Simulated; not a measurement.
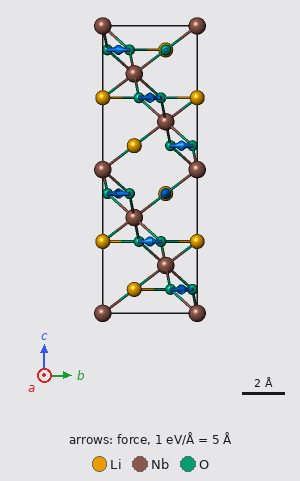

Starting geometry of a crystal of LiNbO$_{3}$ (set up in R-3c) with the computed forces as blue arrows. Style: ball-and-stick. Shown: the conventional cell (3 times the calculation's cell), along the a axis. Lengths and directions refer to the drawn axes.

Case: volume × 1.06, shape and atoms relaxed.

Computed with DFT r2SCAN, scalar-relativistic, plane waves, PAW.

The input:
```yaml
crystal:
  lattice:
    - [2.6446281562, 1.5268767779, 4.6474442989]
    - [-2.6446281562, 1.5268767779, 4.6474442989]
    - [0.0, -3.0537535557, 4.6474442989]
  atoms:
    - { symbol: Li, position: [0.25, 0.25, 0.25] }
    - { symbol: Li, position: [0.75, 0.75, 0.75] }
    - { symbol: Nb, position: [0.0, 0.0, 0.0] }
    - { symbol: Nb, position: [0.5, 0.5, 0.5] }
    - { symbol: O, position: [0.1338370352, 0.3661629648, 0.75] }
    - { symbol: O, position: [0.75, 0.1338370352, 0.3661629648] }
    - { symbol: O, position: [0.3661629648, 0.75, 0.1338370352] }
    - { symbol: O, position: [0.25, 0.8661629648, 0.6338370352] }
    - { symbol: O, position: [0.8661629648, 0.6338370352, 0.25] }
    - { symbol: O, position: [0.6338370352, 0.25, 0.8661629648] }
basis:
  ecutwfc: 500
kpoints:
  mp_grid: { grid: [6, 6, 6] }
hamiltonian:
  xc: r2scan
scf:
  occupations: { method: gaussian, width: 0.02 }
output:
  forces: true
  stress: true
  eigenvalues: true
relax:
  adjacent_minimum: "off"
  f_tol: 0.01
  max_steps: 30
  cell: { stress_tol: 0.1, fix: [volume] }
```

Run as
```bash
dft run input.yaml --threads 2 --pin off --max-ram 5120MiB --backend cpu --events-out ev --progress --plain --runs-dir out
```

> What follows when this structure is relaxed?

It isn't relaxed: the largest force vector, on O atoms, is 0.21 eV/Å. The atoms end up moving mostly along the starting forces (cosine between the two patterns 1.00). The energy falls by 20.1 meV per cell of the calculation in 2 accepted moves (3 points after the start). The largest force component goes from 0.21 to 0.0056 eV/Å. Pressure: −9.92 GPa at the start and −8.03 GPa at the end. At 1 point the geometry stayed and the basis and grid were re-selected for the new cell (energy shift of less than 0.05 meV per cell of the calculation at most each time). The largest moves relative to the cell, 0.031 Å, are those of O5, O6, O7, O8, O9 and O10. O8 goes along −b. Nb and Li stay in place. The drawn cell changes at constant volume: a = b 5.289 → 5.295 Å (+0.1 %), c 13.942 → 13.912 Å (−0.2 %). Some distances before and after: Li1–O10 2.030 → 2.064 Å, Nb3–O10 2.015 → 2.005 Å. The space group stays R-3c (No. 167).

Timing: a run of the r2SCAN fixed-volume relaxation behind this (10 atoms in its input) took 37 s of wall time on 2 threads of Intel Xeon Platinum 8259CL (Skylake/Cascade Lake), with a peak memory of 0.96 GiB. The host was shared, and the program was a development build.
